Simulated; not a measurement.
Fe8Bi8O23 (charge +2): geometry relaxation (part 1 of 4)

System: Fe8Bi8O23 (defect cell, 39 atoms in the cell, total charge +2).
Method: DFT PBE+U, scalar-relativistic, plane waves, PAW, Ueff = 5.3 eV on Fe d, spin-polarised.

The structure derives from an entry of the Crystallography Open Database. Figures and captions count atoms from 1; the log counts them from 0 in places.

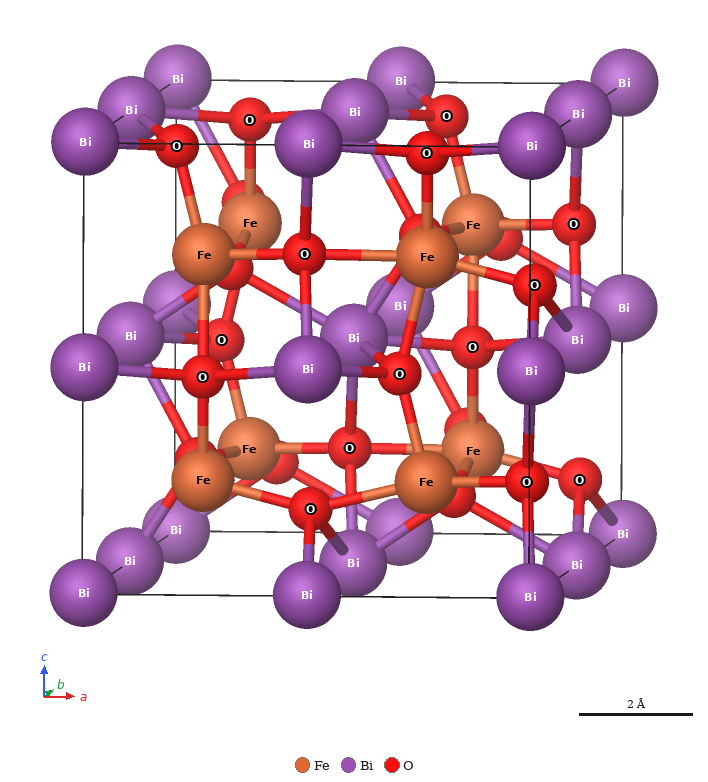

*The structure as given in the input (ball-and-stick view of the cell of the calculation, seen slightly off an axis).*

Near neighbours in the crystal (not all of them lie inside the picture): Fe has 6 O at 1.99 to 2.18 Å; Fe has 5 O at 1.99 to 2.18 Å; Bi has 6 O at 2.31 to 2.50 Å; Bi has 5 O at 2.31 to 2.50 Å; O has 2 Bi at 2.31 to 2.50 Å and 2 Fe at 1.99 to 2.18 Å.

Input file:
```yaml
crystal:
  lattice:
    - [0.0, 6.5339493289, 4.7443493419]
    - [-5.6585661059, -3.2669746644, 4.7443493419]
    - [5.6585661059, -3.2669746644, 4.7443493419]
  atoms:
    - { symbol: Fe, position: [0.2235281948, 0.2235281948, 0.2235281948], spin: 4.34 }
    - { symbol: Fe, position: [0.2235281948, 0.7235281948, 0.7235281948], spin: 4.36 }
    - { symbol: Fe, position: [0.7235281948, 0.7235281948, 0.2235281948], spin: 4.34 }
    - { symbol: Fe, position: [0.7235281948, 0.2235281948, 0.7235281948], spin: 4.25 }
    - { symbol: Fe, position: [0.7235281948, 0.7235281948, 0.7235281948], spin: 4.24 }
    - { symbol: Fe, position: [0.7235281948, 0.2235281948, 0.2235281948], spin: 4.35 }
    - { symbol: Fe, position: [0.2235281948, 0.2235281948, 0.7235281948], spin: 4.34 }
    - { symbol: Fe, position: [0.2235281948, 0.7235281948, 0.2235281948], spin: 4.37 }
    - { symbol: Bi, position: [0.0026799418, 0.0026799418, 0.0026799418] }
    - { symbol: Bi, position: [0.0026799418, 0.5026799418, 0.5026799418] }
    - { symbol: Bi, position: [0.5026799418, 0.5026799418, 0.0026799418] }
    - { symbol: Bi, position: [0.5026799418, 0.0026799418, 0.5026799418] }
    - { symbol: Bi, position: [0.5026799418, 0.5026799418, 0.5026799418] }
    - { symbol: Bi, position: [0.5026799418, 0.0026799418, 0.0026799418] }
    - { symbol: Bi, position: [0.0026799418, 0.0026799418, 0.5026799418] }
    - { symbol: Bi, position: [0.0026799418, 0.5026799418, 0.0026799418] }
    - { symbol: O, position: [0.6599610935, 0.461901855, 0.7360289149], spin: 0.23 }
    - { symbol: O, position: [0.461901855, 0.2360289149, 0.1599610935], spin: 0.2 }
    - { symbol: O, position: [0.961901855, 0.2360289149, 0.6599610935], spin: 0.21 }
    - { symbol: O, position: [0.961901855, 0.7360289149, 0.1599610935], spin: 0.23 }
    - { symbol: O, position: [0.6599610935, 0.961901855, 0.2360289149], spin: 0.18 }
    - { symbol: O, position: [0.1599610935, 0.961901855, 0.7360289149], spin: 0.2 }
    - { symbol: O, position: [0.1599610935, 0.461901855, 0.2360289149], spin: 0.23 }
    - { symbol: O, position: [0.7360289149, 0.6599610935, 0.461901855], spin: 0.2 }
    - { symbol: O, position: [0.7360289149, 0.1599610935, 0.961901855], spin: 0.23 }
    - { symbol: O, position: [0.2360289149, 0.1599610935, 0.461901855], spin: 0.18 }
    - { symbol: O, position: [0.2360289149, 0.6599610935, 0.961901855], spin: 0.2 }
    - { symbol: O, position: [0.2360289149, 0.461901855, 0.6599610935], spin: 0.23 }
    - { symbol: O, position: [0.2360289149, 0.961901855, 0.1599610935], spin: 0.2 }
    - { symbol: O, position: [0.7360289149, 0.961901855, 0.6599610935], spin: 0.29 }
    - { symbol: O, position: [0.7360289149, 0.461901855, 0.1599610935], spin: 0.23 }
    - { symbol: O, position: [0.461901855, 0.6599610935, 0.2360289149], spin: 0.15 }
    - { symbol: O, position: [0.461901855, 0.1599610935, 0.7360289149], spin: 0.23 }
    - { symbol: O, position: [0.961901855, 0.1599610935, 0.2360289149], spin: 0.22 }
    - { symbol: O, position: [0.961901855, 0.6599610935, 0.7360289149], spin: 0.2 }
    - { symbol: O, position: [0.6599610935, 0.2360289149, 0.461901855], spin: 0.18 }
    - { symbol: O, position: [0.6599610935, 0.7360289149, 0.961901855], spin: 0.21 }
    - { symbol: O, position: [0.1599610935, 0.7360289149, 0.461901855], spin: 0.21 }
    - { symbol: O, position: [0.1599610935, 0.2360289149, 0.961901855], spin: 0.22 }
total_charge: 2
basis:
  ecutwfc: 420
  xc_grid: 2
kpoints:
  mp_grid: { grid: [2, 2, 2], shift: [0.5, 0.5, 0.5] }
hamiltonian:
  xc: pbe
  hubbard: { sites: [{ species: Fe, l: d, u_eff: 5.3 }] }
scf:
  occupations: { method: gaussian, width: 0.02 }
output:
  forces: true
  stress: false
  eigenvalues: true
  populations: true
  write_density: true
  write_potential: true
  elf: true
  volumetric_format: npy
magnetization:
  spin_polarized: true
relax:
  adjacent_minimum: "off"
  f_tol: 0.02
  max_steps: 60
```

Launch command:
```bash
dft run input.yaml --threads 4 --pin off --max-ram 10240MiB --backend cpu --events-out ev --progress --plain --runs-dir out
```

The program's output:
```
Warning: where an SCF of this run starts from atoms to list the orders of its open shells, Fe (sites 0, 2, 6, from 0) starts with 4.00 μB on its 3d shell, in the place of the 4.34 μB that the deck gives it: its open shells can hold no more by Hund's first rule. To start from spheres of the given moment, type scf.initial_density.shell_occupations: []
Warning: where an SCF of this run starts from atoms to list the orders of its open shells, Fe (site 1, from 0) starts with 4.00 μB on its 3d shell, in the place of the 4.36 μB that the deck gives it: its open shells can hold no more by Hund's first rule. To start from spheres of the given moment, type scf.initial_density.shell_occupations: []
Warning: where an SCF of this run starts from atoms to list the orders of its open shells, Fe (site 3, from 0) starts with 4.00 μB on its 3d shell, in the place of the 4.25 μB that the deck gives it: its open shells can hold no more by Hund's first rule. To start from spheres of the given moment, type scf.initial_density.shell_occupations: []
Warning: where an SCF of this run starts from atoms to list the orders of its open shells, Fe (site 4, from 0) starts with 4.00 μB on its 3d shell, in the place of the 4.24 μB that the deck gives it: its open shells can hold no more by Hund's first rule. To start from spheres of the given moment, type scf.initial_density.shell_occupations: []
Warning: where an SCF of this run starts from atoms to list the orders of its open shells, Fe (site 5, from 0) starts with 4.00 μB on its 3d shell, in the place of the 4.35 μB that the deck gives it: its open shells can hold no more by Hund's first rule. To start from spheres of the given moment, type scf.initial_density.shell_occupations: []
Warning: where an SCF of this run starts from atoms to list the orders of its open shells, Fe (site 7, from 0) starts with 4.00 μB on its 3d shell, in the place of the 4.37 μB that the deck gives it: its open shells can hold no more by Hund's first rule. To start from spheres of the given moment, type scf.initial_density.shell_occupations: []
Fe: projections on atomic orbitals take those of the free atom [Ne] 3s2 3p6 3d6 4s2, of charge +0.00 (hamiltonian.pseudopotentials.projection_atoms); the dataset's partial waves leave at most 1.1e-6 of an orbital's norm unspanned inside its sphere
Bi: projections on atomic orbitals take those of the free atom [Xe 4f14] 5d10 6s2 6p3, of charge +0.00 (hamiltonian.pseudopotentials.projection_atoms); the dataset's partial waves leave at most 4.7e-5 of an orbital's norm unspanned inside its sphere
O: projections on atomic orbitals take those of the free atom [He] 2s2 2p4, of charge +0.00 (hamiltonian.pseudopotentials.projection_atoms); the dataset's partial waves leave at most 1.9e-8 of an orbital's norm unspanned inside its sphere
Engine: dft, x86_64-unknown-linux-gnu
Pseudopotentials: kind: paw
Pseudopotential: Fe, paw, valence charge 16, recommended cutoff 420 eV (normal), Fe.paw
Pseudopotential: Bi, paw, valence charge 15, recommended cutoff 420 eV (normal), Bi.paw
Pseudopotential: O, paw, valence charge 6, recommended cutoff 420 eV (normal), O.paw
Functional definition: PBE
  parameter kappa = 0.804
  parameter beta = 0.06672455060314922
  exchange = pbe_x(kappa = kappa, mu = beta*pi^2/3)
  correlation = pbe_c(beta = beta)
Crystal: 39 atoms, lattice volume = 526.235 Å³
Basis set: ecut = 420 eV, 10269 PW (Γ), exchange–correlation on 108×108×108 points (8 copies of the dense FFT grid, shifted against one another)
Bands: 255, of which v1, the nominal top of the filled ones, is band 192 counted from 1 (191 counted from 0)
Symmetry: 1 space group operations
Space group: P1 (ITA 1), of the structure as read, at distance tolerance 8.1e-5 Å
Magnetic group: BNS 1.1 (UNI 1), of the structure as read, at distance tolerance 8.1e-5 Å
k-points: 4 of 8 (time reversal used)
Non-local potential: Fe, projectors of the file, l = 0: 3, l = 1: 2, l = 2: 3, l = 3: 1
Non-local potential: Bi, projectors of the file, l = 0: 2, l = 1: 2, l = 2: 2, l = 3: 2
Non-local potential: O, projectors of the file, l = 0: 2, l = 1: 2, l = 2: 1
PAW form: soft (Blöchl's): semilocal exchange-correlation on the pseudo side does not see the compensation charge
PAW one-centre angular grid: Fe, 590 points (default); XC on 64 Gauss nodes
PAW one-centre angular grid: Bi, 590 points (default); XC on 64 Gauss nodes
PAW one-centre angular grid: O, 110 points (default); XC on 64 Gauss nodes
Initial density: superposition of atomic densities (chi_scale 0.1, normalization cell, long waves kept (reshape's long-wave potential 0.26 eV rms))
Starting moments: Σ|m| = 39.45 μB on 31 of 39 sites
Initial wavefunctions: pseudopotential atomic-orbital guess
Functional: x = pbe(κ = 0.804, μ = 0.2195149727645171), c = pbe(β = 0.06672455060314922)
SCF iter   1: F=—  HF=-148070.990649 eV  |F-HF|=—  |Δ(HF+E_count)|=         —  Δρ=1.60e-1 (↑6.95e-2 ↓1.60e-1)  dr2=2.90e2  dr2_m=1.62e1  M=28.332 μB ∫|m|=28.844 μB  β_m=0.30  ethr=3.10e-3  ⟨swp⟩=6.0  Hψ=7348  notcnv=0  defer=20
preconditioner: auto → Kerker (q_TF=auto, 2.589 Å⁻¹)  [metal: Δε(μ)=0.013 eV  Ē_g=15.845 eV  σ=0.020 eV  W_gap=0.32  n_scr=164 (ndim 8)  ℏωp=29.0 eV  f_vac=0.000  D(μ)=28.77/eV (n_scr^D=256)]
spin=Collinear: Kerker preconditioning applied to the charge; magnetization (m = ρ↑ − ρ↓) channel mixes plain (no charge-response kernel on spin).
SCF iter   2: F=—  HF=-148064.325687 eV  |F-HF|=—  |Δ(HF+E_count)|=    6.66e0  Δρ=9.89e-2 (↑4.42e-2 ↓9.89e-2)  dr2=5.19e1  dr2_m=1.41e1  M=40.000 μB ∫|m|=40.020 μB  β_m=0.30  ethr=3.10e-3  ⟨swp⟩=4.8  Hψ=4462  notcnv=0  defer=337
preconditioner: auto → Resta (q_TF=auto, 2.589 Å⁻¹)  ε∞=4.2  [insulator: Δε(μ)=0.693 eV  Ē_g=16.235 eV  σ=0.020 eV  W_gap=1.00  n_scr=164 (ndim 8)  ℏωp=29.0 eV  f_vac=0.000  D(μ)=0.00/eV (n_scr^D=0)  ε∞_Penn≈4.2]
spin=Collinear: Resta preconditioning applied to the charge; magnetization (m = ρ↑ − ρ↓) channel mixes plain (no charge-response kernel on spin).
SCF iter   3: F=—  HF=-148058.519594 eV  |F-HF|=—  |Δ(HF+E_count)|=    5.81e0  Δρ=6.34e-2 (↑2.96e-2 ↓6.34e-2)  dr2=1.72e1  dr2_m=7.52e0  M=40.000 μB ∫|m|=40.018 μB  β_m=0.30  ethr=3.10e-3  ⟨swp⟩=3.4  Hψ=4086  notcnv=0  defer=323
SCF iter   4: F=—  HF=-148057.733154 eV  |F-HF|=—  |Δ(HF+E_count)|=   7.86e-1  Δρ=2.82e-2 (↑2.82e-2 ↓2.56e-2)  dr2=2.44e0  dr2_m=2.66e0  M=40.000 μB ∫|m|=40.016 μB  β_m=0.30  ethr=3.10e-3  ⟨swp⟩=2.6  Hψ=4253  notcnv=0  defer=313
SCF iter   5: F=—  HF=-148058.140250 eV  |F-HF|=—  |Δ(HF+E_count)|=   4.07e-1  Δρ=2.56e-2 (↑1.88e-2 ↓2.56e-2)  dr2=1.18e0  dr2_m=2.14e0  M=40.000 μB ∫|m|=40.028 μB  β_m=0.30  ethr=6.34e-4  ⟨swp⟩=2.6  Hψ=3889  notcnv=0  defer=313
SCF iter   6: F=—  HF=-148058.477811 eV  |F-HF|=—  |Δ(HF+E_count)|=   3.38e-1  Δρ=1.94e-2 (↑1.34e-2 ↓1.94e-2)  dr2=5.12e-1  dr2_m=1.24e0  M=40.000 μB ∫|m|=40.038 μB  β_m=0.30  ethr=3.07e-4  ⟨swp⟩=2.6  Hψ=2156  notcnv=0  defer=313
Mixer restart at iter 6: flushing history
spin-set hold released at iteration 6 (site moments contracting): the magnetisation degrees of freedom join the quasi-Newton model from the next iteration; the mixer history was flushed
SCF iter   7: F=—  HF=-148058.606542 eV  |F-HF|=—  |Δ(HF+E_count)|=   1.29e-1  Δρ=1.19e-2 (↑1.05e-2 ↓1.19e-2)  dr2=9.01e-2  dr2_m=5.83e-1  M=40.000 μB ∫|m|=40.041 μB  β_m=0.55  ethr=1.33e-4  ⟨swp⟩=2.5  Hψ=3103  notcnv=0  defer=313
SCF iter   8: F=—  HF=-148058.898809 eV  |F-HF|=—  |Δ(HF+E_count)|=   2.92e-1  Δρ=9.51e-3 (↑3.32e-3 ↓9.51e-3)  dr2=6.64e-1  dr2_m=1.00e-1  M=40.000 μB ∫|m|=40.056 μB  β_m=0.47  ethr=2.35e-5  ⟨swp⟩=3.1  Hψ=3957  notcnv=0  defer=313
SCF iter   9: F=—  HF=-148058.827048 eV  |F-HF|=—  |Δ(HF+E_count)|=   7.18e-2  Δρ=1.18e-3 (↑4.39e-4 ↓1.18e-3)  dr2=4.41e-3  dr2_m=1.66e-3  M=40.000 μB ∫|m|=40.060 μB  β_m=0.74  ethr=2.35e-5  ⟨swp⟩=3.1  Hψ=3693  notcnv=0  defer=313
SCF iter  10: F=—  HF=-148058.837398 eV  |F-HF|=—  |Δ(HF+E_count)|=   1.03e-2  Δρ=1.06e-3 (↑3.84e-4 ↓1.06e-3)  dr2=7.61e-3  dr2_m=1.14e-3  M=40.000 μB ∫|m|=40.062 μB  β_m=0.74  ethr=1.15e-6  ⟨swp⟩=2.1  Hψ=3818  notcnv=0  defer=313
SCF iter  11: F=—  HF=-148058.840417 eV  |F-HF|=—  |Δ(HF+E_count)|=   3.02e-3  Δρ=8.01e-4 (↑3.18e-4 ↓8.01e-4)  dr2=5.81e-3  dr2_m=5.14e-4  M=40.000 μB ∫|m|=40.064 μB  β_m=0.67  ethr=1.15e-6  ⟨swp⟩=2.4  Hψ=3456  notcnv=0  defer=313
SCF iter  12: F=—  HF=-148058.840067 eV  |F-HF|=—  |Δ(HF+E_count)|=   3.50e-4  Δρ=2.70e-4 (↑1.25e-4 ↓2.70e-4)  dr2=5.21e-4  dr2_m=6.76e-5  M=40.000 μB ∫|m|=40.065 μB  β_m=0.69  ethr=1.15e-6  ⟨swp⟩=2.0  Hψ=3544  notcnv=0  defer=313
SCF iter  13: F=—  HF=-148058.840148 eV  |F-HF|=—  |Δ(HF+E_count)|=   8.09e-5  Δρ=1.81e-4 (↑7.91e-5 ↓1.81e-4)  dr2=2.58e-4  dr2_m=2.66e-5  M=40.000 μB ∫|m|=40.065 μB  β_m=0.68  ethr=1.36e-7  ⟨swp⟩=2.0  Hψ=3342  notcnv=0  defer=313
SCF iter  14: F=—  HF=-148058.840176 eV  |F-HF|=—  |Δ(HF+E_count)|=   2.88e-5  Δρ=9.03e-5 (↑3.08e-5 ↓9.03e-5)  dr2=4.33e-5  dr2_m=9.06e-6  M=40.000 μB ∫|m|=40.065 μB  β_m=0.74  ethr=6.73e-8  ⟨swp⟩=2.0  Hψ=3304  notcnv=0  defer=313
SCF iter  15: F=—  HF=-148058.840211 eV  |F-HF|=—  |Δ(HF+E_count)|=   3.44e-5  Δρ=5.70e-5 (↑3.56e-5 ↓5.70e-5)  dr2=3.12e-5  dr2_m=2.57e-6  M=40.000 μB ∫|m|=40.066 μB  β_m=0.69  ethr=1.13e-8  ⟨swp⟩=2.0  Hψ=3263  notcnv=0  defer=313
SCF iter  16: F=—  HF=-148058.840222 eV  |F-HF|=—  |Δ(HF+E_count)|=   1.09e-5  Δρ=5.45e-5 (↑1.67e-5 ↓5.45e-5)  dr2=2.42e-5  dr2_m=2.36e-6  M=40.000 μB ∫|m|=40.066 μB  β_m=0.76  ethr=8.13e-9  ⟨swp⟩=2.0  Hψ=3263  notcnv=0  defer=313
SCF iter  17: F=-148058.840222 eV  HF=-148058.840224 eV  |F-HF|=2.43e-6  |Δ(HF+E_count)|=   2.60e-6  Δρ=1.79e-5 (↑1.38e-5 ↓1.79e-5)  dr2=3.50e-6  dr2_m=2.01e-7  M=40.000 μB ∫|m|=40.066 μB  ethr=2.60e-9  ⟨swp⟩=16.5  Hψ=18270  notcnv=0
SCF 1 converged in 17 iterations: F = -148058.840222 eV  dr2 = 3.50e-6
  greatest PAW one-centre occupation: 1.002 electrons in one spin orbital (limit 2), on the Fe atom at site 4 (counted from 0), in its partial waves of l = 1
relax step   1: F+E_penalty+E_count = -148058.84022198 eV  Δ(F+E_penalty+E_count) = +0.000e0 eV  max|allowed force component| = 2.204e0 eV/Å  Δτ_max = 0.0000 Å  (17 SCF iters, dr2 threshold 1.00e-5 eV, accepted)
Initial density: handed on by an earlier stage of this run
Starting moments: Σ|m| = 39.45 μB on 31 of 39 sites; this step starts from the density that it was given
Initial wavefunctions: those handed on with the density
iter 1 solved again at ethr=1.44e-4 eV; its pass at ethr=3.10e-3 eV (dr2=5.53e-1 eV) is discarded
SCF iter   1: F=—  HF=-148059.872464 eV  |F-HF|=—  |Δ(HF+E_count)|=         —  Δρ=6.52e-3 (↑5.28e-3 ↓6.52e-3)  dr2=5.61e-1  dr2_m=4.57e-2  M=40.000 μB ∫|m|=40.046 μB  β_m=0.30  ethr=1.44e-4  ⟨swp⟩=1.5  Hψ=7248  notcnv=0  defer=312
preconditioner: auto → Resta (q_TF=auto, 2.589 Å⁻¹)  ε∞=4.3  [insulator: Δε(μ)=1.059 eV  Ē_g=16.026 eV  σ=0.020 eV  W_gap=1.00  n_scr=164 (ndim 8)  ℏωp=29.0 eV  f_vac=0.021  D(μ)=0.00/eV (n_scr^D=0)  ε∞_Penn≈4.3]
spin=Collinear: Resta preconditioning applied to the charge; magnetization (m = ρ↑ − ρ↓) channel mixes plain (no charge-response kernel on spin).
SCF iter   2: F=—  HF=-148059.803941 eV  |F-HF|=—  |Δ(HF+E_count)|=   6.85e-2  Δρ=4.04e-3 (↑3.44e-3 ↓4.04e-3)  dr2=1.81e-1  dr2_m=2.05e-2  M=40.000 μB ∫|m|=40.043 μB  β_m=0.48  ethr=1.44e-4  ⟨swp⟩=2.2  Hψ=3202  notcnv=0  defer=312
SCF iter   3: F=—  HF=-148059.784196 eV  |F-HF|=—  |Δ(HF+E_count)|=   1.97e-2  Δρ=2.03e-3 (↑1.06e-3 ↓2.03e-3)  dr2=3.34e-2  dr2_m=4.08e-3  M=40.000 μB ∫|m|=40.042 μB  β_m=0.48  ethr=4.71e-5  ⟨swp⟩=3.0  Hψ=3392  notcnv=0  defer=312
SCF iter   4: F=—  HF=-148059.783890 eV  |F-HF|=—  |Δ(HF+E_count)|=   3.06e-4  Δρ=6.67e-4 (↑4.38e-4 ↓6.67e-4)  dr2=4.31e-3  dr2_m=3.63e-4  M=40.000 μB ∫|m|=40.040 μB  β_m=0.59  ethr=8.70e-6  ⟨swp⟩=2.0  Hψ=3704  notcnv=0  defer=312
SCF iter   5: F=—  HF=-148059.785083 eV  |F-HF|=—  |Δ(HF+E_count)|=   1.19e-3  Δρ=4.65e-4 (↑2.80e-4 ↓4.65e-4)  dr2=2.75e-3  dr2_m=1.35e-4  M=40.000 μB ∫|m|=40.040 μB  β_m=0.54  ethr=1.12e-6  ⟨swp⟩=2.0  Hψ=3444  notcnv=0  defer=312
SCF iter   6: F=—  HF=-148059.785014 eV  |F-HF|=—  |Δ(HF+E_count)|=   6.91e-5  Δρ=1.38e-4 (↑8.90e-5 ↓1.38e-4)  dr2=1.75e-4  dr2_m=2.11e-5  M=40.000 μB ∫|m|=40.040 μB  β_m=0.66  ethr=7.17e-7  ⟨swp⟩=2.0  Hψ=3397  notcnv=0  defer=312
SCF iter   7: F=—  HF=-148059.785126 eV  |F-HF|=—  |Δ(HF+E_count)|=   1.12e-4  Δρ=8.75e-5 (↑5.87e-5 ↓8.75e-5)  dr2=8.88e-5  dr2_m=4.75e-6  M=40.000 μB ∫|m|=40.040 μB  β_m=0.64  ethr=4.56e-8  ⟨swp⟩=2.0  Hψ=3256  notcnv=0  defer=312
SCF iter   8: F=-148059.785136 eV  HF=-148059.785145 eV  |F-HF|=8.75e-6  |Δ(HF+E_count)|=   1.95e-5  Δρ=4.61e-5 (↑2.56e-5 ↓4.61e-5)  dr2=2.23e-5  dr2_m=1.39e-6  M=40.000 μB ∫|m|=40.040 μB  ethr=2.31e-8  ⟨swp⟩=17.9  Hψ=20310  notcnv=0
SCF 2 converged in 8 iterations: F = -148059.785136 eV  dr2 = 2.23e-5
[... from here on the iterations of each SCF are left out, up to the last one ...]
```

Timing: the PBE+U relaxation behind this (39 atoms in its input) needed 6.8 min on 4 threads of Intel Xeon Platinum 8488C (Sapphire Rapids), with a peak memory of 3.2 GiB. The host was shared with other jobs. The program was a development build.
